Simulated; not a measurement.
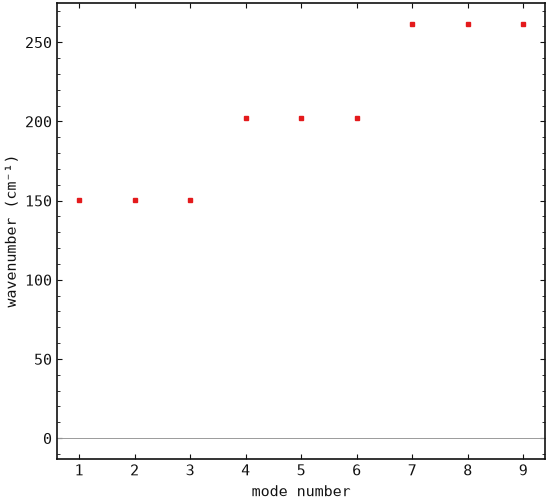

The picture above shows the zone-centre optical phonon frequencies (the three acoustic modes are left out) for Cu₃Pt, space group Pm-3m (No. 221).

Starting cell:
```xyz
4
Lattice="3.6034 0.0000 0.0000 0.0000 3.6034 0.0000 0.0000 0.0000 3.6034" Properties=species:S:1:pos:R:3 pbc="T T T"
Cu    0.0000    1.8017    1.8017
Cu    1.8017    0.0000    1.8017
Cu    1.8017    1.8017    0.0000
Pt    0.0000    0.0000    0.0000
```

Calculation: harmonic phonon frequencies at the zone centre with atoms at rest in the given cell, without the long-range term of polar modes, the three translations left out, imaginary frequencies are negative; plane waves with PAW datasets, Γ-centred k mesh. Level: LDA, no spin polarisation.

```
       setting            value
   wave cutoff           420 eV
        k mesh         12×12×12
   occupations      Fermi–Dirac
smearing width          0.15 eV
      pressure            5 GPa
 phonon method  linear response
```

This calculation gives: highest mode 261.5 cm⁻¹ and lowest optical mode 150.3 cm⁻¹.

Now the cell is expanded by 2.2 % in volume, to 11.95 Å³/atom, with shape and atoms relaxed (pressure 0 GPa against 5). What happens?

The highest mode falls from 261.5 to 248.3 cm⁻¹ (−5.0 %) and the lowest optical mode falls from 150.3 to 144.2 cm⁻¹ (−4.1 %). The shift of the highest mode amounts to a Grüneisen parameter of 2.40.

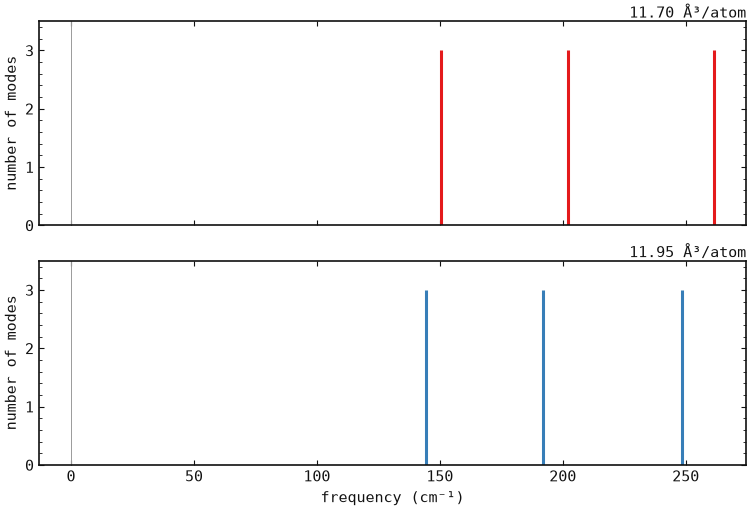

The two results together.

For both, limits of the calculation: metal sensitive to the k mesh.

Of two timed runs behind this (LDA phonon), the shorter took 6.2 min of wall time and the longer 6.3 min, on one thread of Arm Neoverse V2 or Intel Xeon Platinum 8259CL (Skylake/Cascade Lake). Launch command: `dft run input.yaml --threads 1 --pin off --max-ram 3072MiB --backend cpu --events-out ev --progress --plain --runs-dir out`. The hosts were shared, so the times are rough. The program was a development build.
